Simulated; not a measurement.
## Run report: W$_{16}$CO, single-point calculation (part 1 of 2)

W$_{16}$CO (slab, 18 atoms in the cell), computed with DFT PBE+D3(BJ), scalar-relativistic, plane waves, PAW, PAW set soft_1, no spin polarisation.

The structure derives from an entry of the Crystallography Open Database.

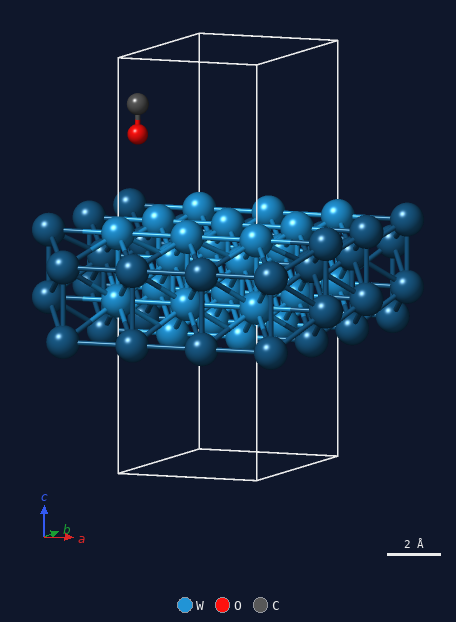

**Figure 1.** The input geometry (ball-and-stick view of the cell of the calculation, with the vacuum cut short, seen slightly off an axis; neighbours outside the cell are drawn fainter). An atom can appear more than once, as a periodic image. Near neighbours in the periodic cell (some may lie outside the picture): W has 7 W at 2.56 to 2.84 Å; W has 11 W at 2.56 to 2.84 Å; O has 1 C at 1.15 Å; C has 1 O at 1.15 Å.

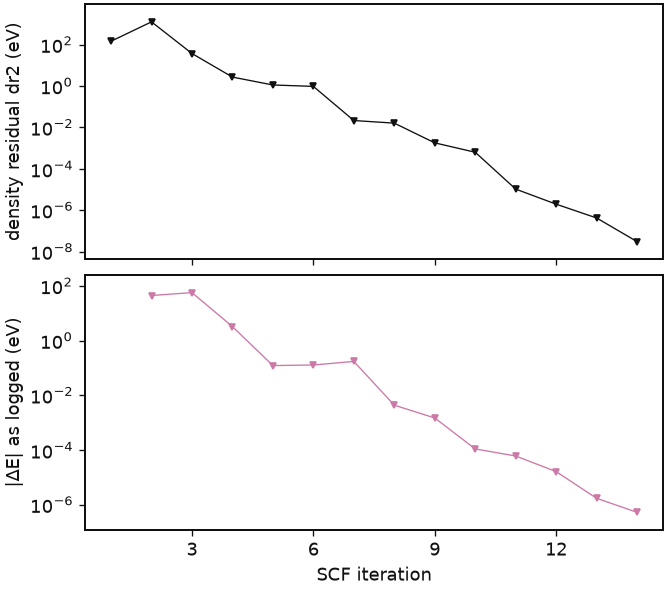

**Figure 2.** Convergence of the self-consistent field: density residual dr2 and size of the energy change against the SCF iteration. The residual comes down, with one marked jump up, by a factor of about 9, at step 2.

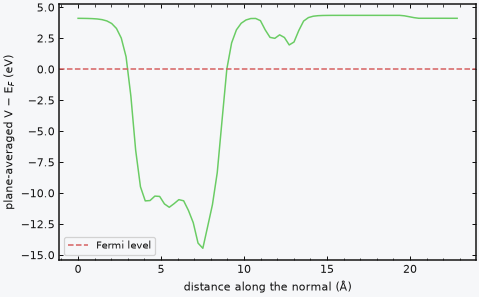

**Figure 3.** Plane average of the electrostatic potential energy of an electron across the cell, from the Fermi level. The vacuum level lies 4.34 eV above the Fermi level on the upper side and 4.11 eV on the lower.

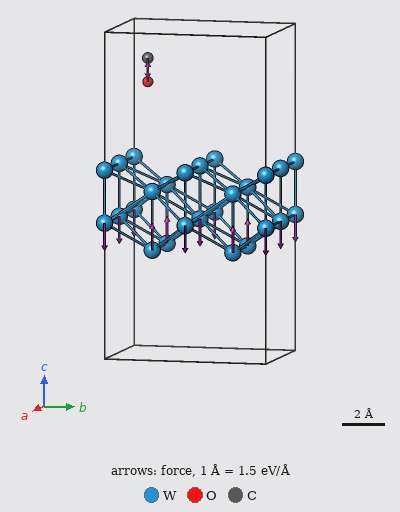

**Figure 4.** Forces on the atoms as pink arrows (ball-and-stick view of the cell of the calculation, with the vacuum cut short, seen slightly off an axis); the smallest are left out. The largest act on W5 (2.05 eV/Å); W8 (2.04 eV/Å); W6, W7 (2.04 eV/Å); W1, W2, W3, W4 (1.99 eV/Å), among others. Atoms are counted from 1 in the order of the input and aren't labelled in the picture. The geometry is not a stationary point of this energy.

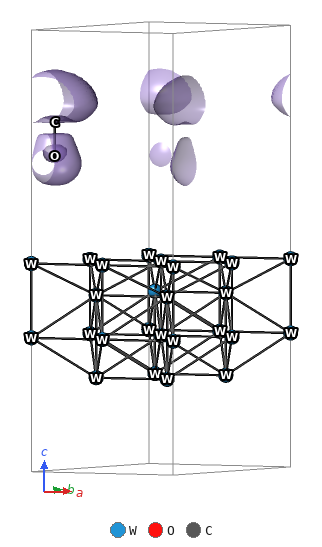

**Figure 5.** Isosurface of the ELF at 0.7 (purple), seen at an oblique angle. Core shells and regions of very low density are left out. Sticks mark near contacts. Profiles from the grid: C–O (1.15 Å): the ELF peaks at about 0.80 between the atoms (inside overlapping PAW spheres, so only a guide) (a multiple bond by its length, whose ELF region spreads away from the axis). W–W (2.56 Å): the ELF is about 0.45 at the midpoint (no shared electron pair). In a PAW calculation such maps are meaningful between the atoms, not at the nuclei.

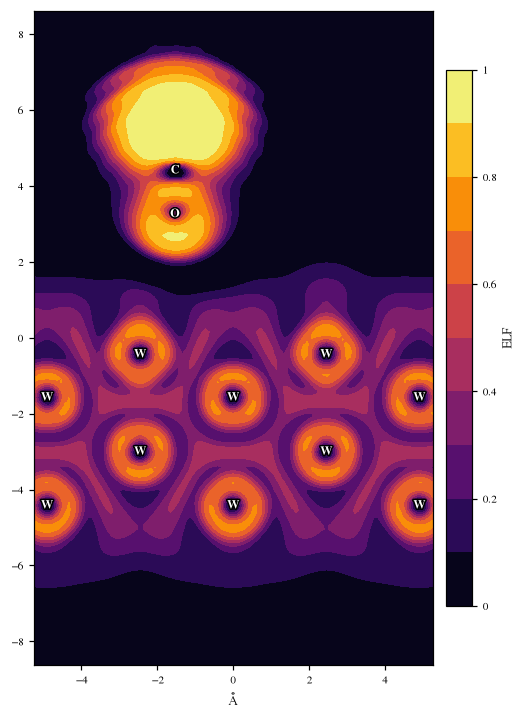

**Figure 6.** Electron localisation function on the (11̄0) plane of the calculation cell, a cut from vacuum to vacuum. Atoms in the plane: W, O and C. C–O (1.15 Å): the ELF peaks at about 0.80 between the atoms (inside overlapping PAW spheres, so only a guide) (a multiple bond by its length, whose ELF region spreads away from the axis). W–W (2.56 Å): the ELF is about 0.45 at the midpoint; no localised pair between them. W–W (2.70 Å): the ELF is about 0.40 at the midpoint; no localised pair between them. W–W (2.83 Å): the ELF is about 0.40 at the midpoint (no shared electron pair). The strong features right at W lie inside the PAW spheres (semicore, d or f shells) and say nothing about bonding.

The input and output of the run follow.

Input
```yaml
crystal:
  lattice:
    - [5.6644156871, 0.0, 0.0]
    - [0.0, 8.0106934876, 0.0]
    - [0.0, 0.0, 23.1293120026]
  atoms:
    - { symbol: W, position: [0.25, 0.25, 0.1729407256] }
    - { symbol: W, position: [0.25, 0.75, 0.1729407256] }
    - { symbol: W, position: [0.75, 0.25, 0.1729407256] }
    - { symbol: W, position: [0.75, 0.75, 0.1729407256] }
    - { symbol: W, position: [0.0, 0.0, 0.2341662355] }
    - { symbol: W, position: [0.0, 0.5, 0.2341662355] }
    - { symbol: W, position: [0.5, 0.0, 0.2341662355] }
    - { symbol: W, position: [0.5, 0.5, 0.2341662355] }
    - { symbol: W, position: [0.25, 0.25, 0.2958933524] }
    - { symbol: W, position: [0.25, 0.75, 0.2958933524] }
    - { symbol: W, position: [0.75, 0.25, 0.2958933524] }
    - { symbol: W, position: [0.75, 0.75, 0.2958933524] }
    - { symbol: W, position: [0.0, 0.0, 0.3449870018] }
    - { symbol: W, position: [0.0, 0.5, 0.3449870018] }
    - { symbol: W, position: [0.5, 0.0, 0.3449870018] }
    - { symbol: W, position: [0.5, 0.5, 0.3449870018] }
    - { symbol: O, position: [0.0833333333, 0.1, 0.504957173] }
    - { symbol: C, position: [0.0833333333, 0.1, 0.5546776316] }
basis:
  ecutwfc: 420
kpoints:
  mp_grid: { grid: [5, 4, 1] }
hamiltonian:
  xc: pbe
  pseudopotentials: { kind: paw, paw: { folder: soft_1 } }
  dispersion: d3bj
scf:
  occupations: { method: gaussian, width: 0.1 }
output:
  forces: true
  eigenvalues: true
  write_density: true
  write_potential: true
  elf: true
  volumetric_format: npy
efield:
  axis: 3
  dipole_correction: true
  ramp_width: 0.04
```

Run as:
```bash
dft run input.yaml --threads 4 --pin off --max-ram 12288MiB --backend cpu --events-out ev --progress --plain --runs-dir out
```

The program's output
```
Engine: dft, x86_64-unknown-linux-gnu
Pseudopotentials: kind: paw
Pseudopotential: W, paw, valence charge 14, recommended cutoff 420 eV (normal), [file]
Pseudopotential: O, paw, valence charge 6, recommended cutoff 420 eV (normal), [file]
Pseudopotential: C, paw, valence charge 4, recommended cutoff 420 eV (normal), [file]
Functional definition: PBE
  parameter kappa = 0.804
  parameter beta = 0.06672455060314922
  exchange = pbe_x(kappa = kappa, mu = beta*pi^2/3)
  correlation = pbe_c(beta = beta)
Crystal: 18 atoms, lattice volume = 1049.513 Å³
Basis set: ecut = 420 eV, 20545 PW (Γ), exchange–correlation on 80×108×320 points (8 copies of the dense FFT grid, shifted against one another)
Bands: 141, of which v1, the nominal top of the filled ones, is band 117 counted from 1 (116 counted from 0)
Symmetry: 1 space group operations
Space group: P1 (ITA 1), of the structure as read, at distance tolerance 1.0e-4 Å
k-points: 11 of 20 (time reversal used)
Non-local potential: W, projectors of the file, l = 0: 3, l = 1: 2, l = 2: 2, l = 3: 1
Non-local potential: O, projectors of the file, l = 0: 2, l = 1: 2, l = 2: 1
Non-local potential: C, projectors of the file, l = 0: 2, l = 1: 2, l = 2: 1
PAW form: soft (Blöchl's): semilocal exchange-correlation on the pseudo side does not see the compensation charge
PAW one-centre angular grid: W, 590 points (default); XC on 64 Gauss nodes
PAW one-centre angular grid: O, 110 points (default); XC on 64 Gauss nodes
PAW one-centre angular grid: C, 110 points (default); XC on 64 Gauss nodes
Initial wavefunctions: pseudopotential atomic-orbital guess
Functional: x = pbe(κ = 0.804, μ = 0.2195149727645171), c = pbe(β = 0.06672455060314922)
```

Cost: the PBE+D3(BJ) single point behind this (18 atoms in its input) needed 44 s on 4 threads of Intel Xeon 6975P-C (Granite Rapids), with a peak memory of 3.4 GiB. The host was shared, and the program was a development build.
